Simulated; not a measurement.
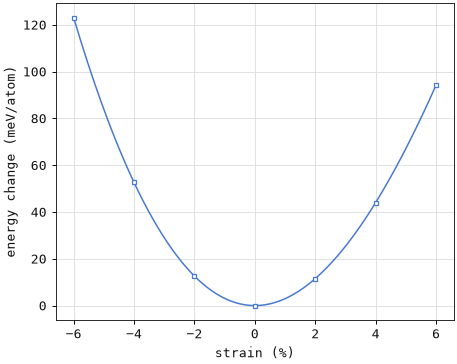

The picture above shows the energy change against strain.

How it was computed, with an electronic-structure code: energy, stress and cell of a relaxed crystal along a series of strains, atoms and what the cell freedom names relaxed within the symmetry; stress is positive in compression; plane waves with PAW datasets, Γ-centred k mesh; energies extrapolated to zero smearing. Level: PBEsol, no spin polarisation.

For which of these solids was it computed?
A. W, Im-3m (No. 229), 15.7 Å³/atom, strain kind isotropic
B. Cu, P6_3/mmc (No. 194), 11.3 Å³/atom, strain kind uniaxial c
C. TiSi₂, Cmcm (No. 63), 13.9 Å³/atom, strain kind isotropic
D. AlGaN₂, P3m1 (No. 156), 10.9 Å³/atom, strain kind biaxial ab

Answer. D, AlGaN₂: energy change from 0 meV/atom to 123 meV/atom. The others give: Cu, energy change from 0.00 meV/atom to 19.62 meV/atom; TiSi₂, energy change from 0 meV/atom to 247 meV/atom; W, energy change from 0 meV/atom to 140 meV/atom.

For Cu, limits of the calculation: given cell holds a small stress on this mesh.

Timing: 28 timed runs behind this (inputs of 2 to 12 atoms) took 3.1 to 93 s of wall time each (median 60 s), on one thread of various AMD EPYC, Arm Neoverse and Intel Xeon processors. The hosts were shared, and the program was a development build.
